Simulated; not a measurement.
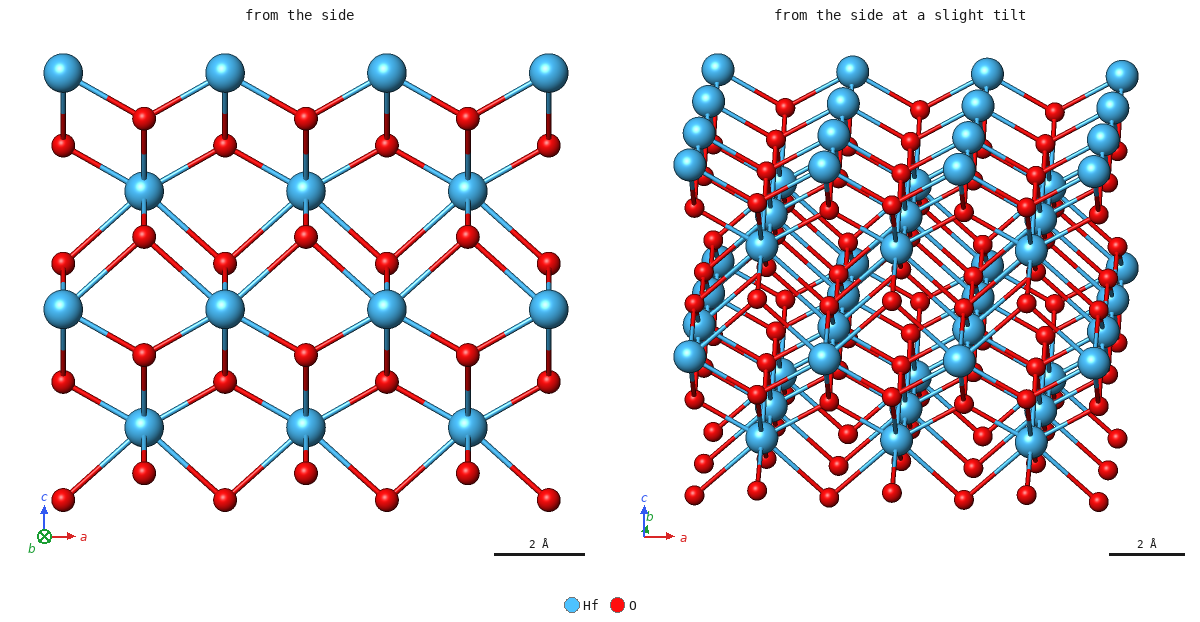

A ball-and-stick picture of a periodic slab, seen from the side and from the side at a slight tilt. The surface normal points up in side views; the vacuum is left out. 3×3 cells are drawn in the plane, with atoms at the edges repeated.

The cell holds 4 Hf, 8 O.

Name the terminations.

The top face ends in Hf, the bottom face in O. The faces differ, so the slab can carry a dipole.

How thick is it?

About 10 Å from the lowest to the highest atom.

The initial geometry was a structure listed in the Materials Project. The crystal was then opened or pressed together across a cut. The program was used for an electronic-structure calculation on it.

At this level of theory the run's own cell isn't at rest (forces up to 2.4 eV/Å), so its distances can differ from those at equilibrium, the more so the softer the solid.

The PBE single point behind this (12 atoms in its input) took 42 s (wall time) on 2 threads of Arm Neoverse V2, with a peak memory of 0.71 GiB. The host was shared with other jobs. The program was a development build.
